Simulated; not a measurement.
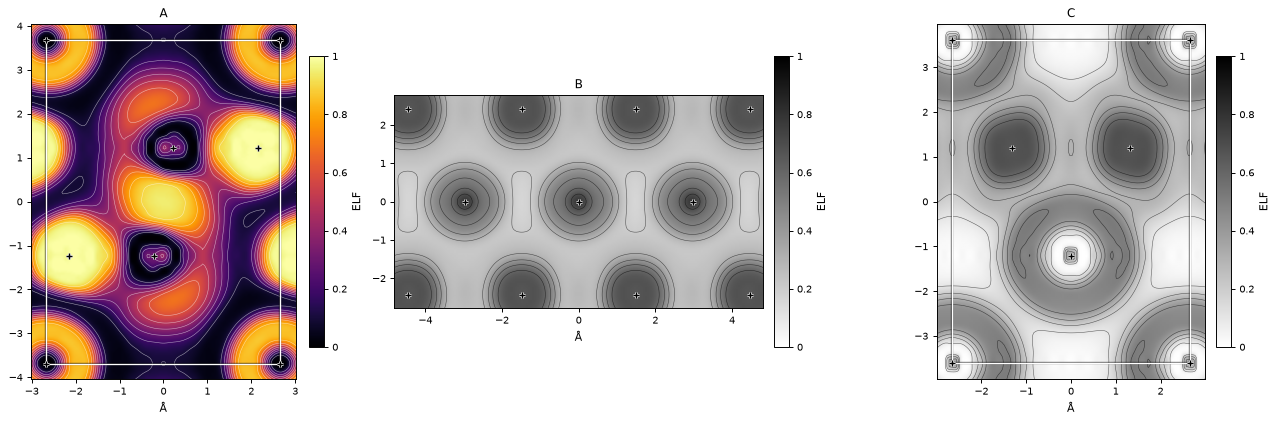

The ELF of 3 systems, each on a plane through atoms (crosses mark nuclei in the plane).

Method: DFT PBEsol, scalar-relativistic, plane waves, PAW.

System 1: TePt, the (110) plane of the conventional cell. Space group P6₃/mmc; computed pressure about 12 GPa in this cell.

```yaml
crystal:
  lattice:
    - [4.16732, 0.00000, 0.00000]
    - [-2.08366, 3.60901, 0.00000]
    - [0.00000, 0.00000, 5.29979]
  atoms:
    - { symbol: Te, position: [0.33333, 0.66667, 0.25000] }
    - { symbol: Te, position: [0.66667, 0.33333, 0.75000] }
    - { symbol: Pt, position: [0.00000, 0.00000, 0.00000] }
    - { symbol: Pt, position: [0.00000, 0.00000, 0.50000] }
```

System 2: HgPt, the (101̄) plane of the conventional cell. Space group P4/mmm; computed pressure about 3 GPa in this cell.

```
CELL_PARAMETERS angstrom
2.97100 0.00000 0.00000
0.00000 2.97100 0.00000
0.00000 0.00000 3.82500
ATOMIC_POSITIONS crystal
Hg 0.00000 0.00000 0.00000
Pt 0.50000 0.50000 0.50000
```

System 3: SrAl₂H₂, the (110) plane of the conventional cell. Space group P-3m1; not relaxed (largest force 0.8 eV/Å).

Which map belongs to which system?

Answer. Panel A is system 3, SrAl₂H₂: the plane holds Sr, Al and H. Al–H (1.93 Å): the ELF climbs to about 1 towards the hydrogen. Panel B is system 2, HgPt: the plane holds Hg and Pt. Hg–Pt (2.84 Å): the ELF is about 0.25 at the midpoint; no shared electron pair shows on this line. Panel C is system 1, TePt: the plane holds Te and Pt. Te–Pt (2.75 Å): the ELF is about 0.40 at the midpoint and 0.30 at its lowest between the atoms (no localised pair shows between them).

Cost: 3 timed runs behind this (PBEsol single point; inputs of 2 to 5 atoms) took 16 to 81 s of wall time each, on one thread of Arm Neoverse N1 or Arm Neoverse V2. Launch command: `dft run input.yaml --threads 1 --pin off --max-ram 2560MiB --backend cpu --events-out ev --progress --plain --runs-dir out`. The hosts were shared with other jobs. The program was a development build.
